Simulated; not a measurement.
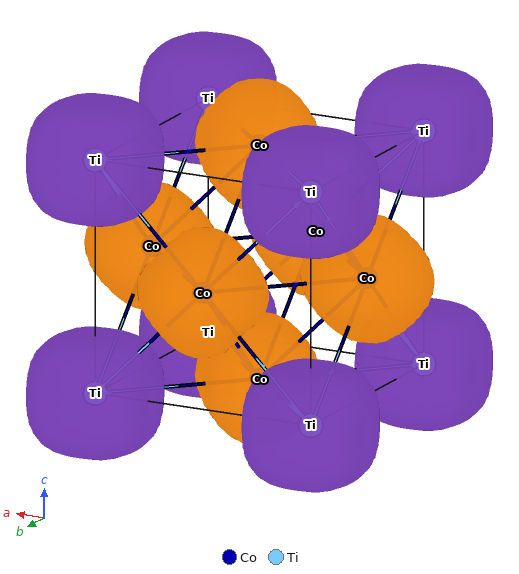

*TiCo3. Isosurfaces of the magnetisation density (up minus down) at +0.03 (orange) and −0.03 e/Å³ (purple), seen at an oblique angle. Sticks mark near contacts.*

Space group Pm-3m; the program warned that a starting moment wasn't kept; spin-polarised.

Level of theory: Kohn-Sham DFT of a periodic cell, PBE, built-in PAW.

Core electrons are frozen (PAW), and the valence fields are smoothed inside the atomic spheres.

Where is the spin, and how is it ordered?

Answer. The largest spin moments sit on Co: +1.1 μB (×3); Ti: −0.4 μB in one cell of 4 atoms: ferrimagnetic (opposed moments on unlike sites) in this solution. The cell of the calculation (4 atoms) carries 2.6 μB of net spin moment.

Cost: the PBE cell relaxation behind this (4 atoms in its input) took 31 s (wall time) on 2 threads of Arm Neoverse V2, with a peak memory of 0.43 GiB. The host was shared, so the time is rough. The program was a development build.
